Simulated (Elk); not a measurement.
Cell and atoms:

```
Nd Cd
1.0
     3.84461    0.00000    0.00000
     0.00000    3.84461    0.00000
     0.00000    0.00000    3.84461
Nd Cd
1 1
Direct
  0.50000 0.50000 0.50000
  0.00000 0.00000 0.00000
```

> Say what kind of structure these coordinates give.

Formula: NdCd. It takes space group Pm-3m (No. 221) on a primitive cubic lattice. In terms of structure types, this is caesium chloride (CsCl, B2) type. Counting shared atoms by their share gives 1 Nd, 1 Cd, or 2 atoms. Each Nd atom is coordinated by eight Cd in a cubic arrangement at 3.33 Å. Around each Cd lie eight Nd in a cubic arrangement at 3.33 Å. The bonds build a three-dimensional framework.

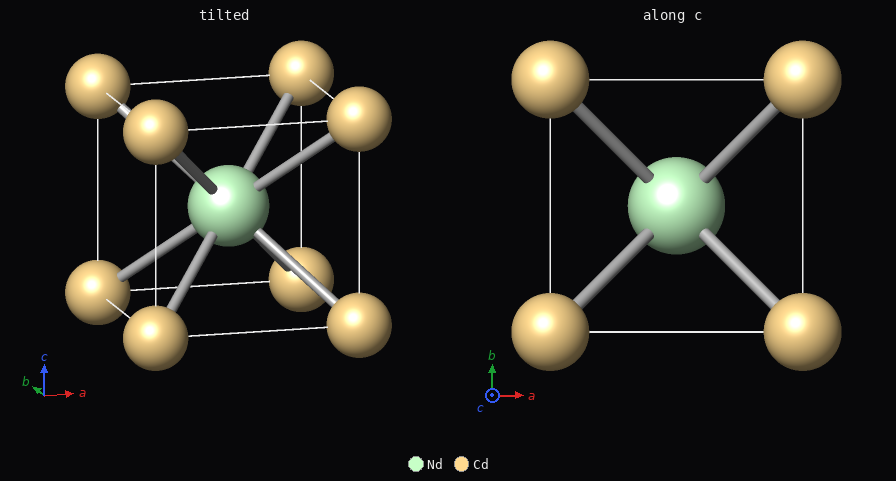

Ball-and-stick representation of a periodic structure, projected slightly off an axis and along the c axis. One conventional unit cell is outlined, and atoms on its boundary appear in each equivalent place. Colours: neodymium light green, cadmium orange.

The structure was taken from a structure listed in the Materials Project. Earlier steps of the study may have refined or changed the cell and positions. Elk was used for an electronic-structure calculation on it.

Cost: the Elk run behind this (2 atoms in its input) took 3.1 min of wall time on one thread (processor not recorded).
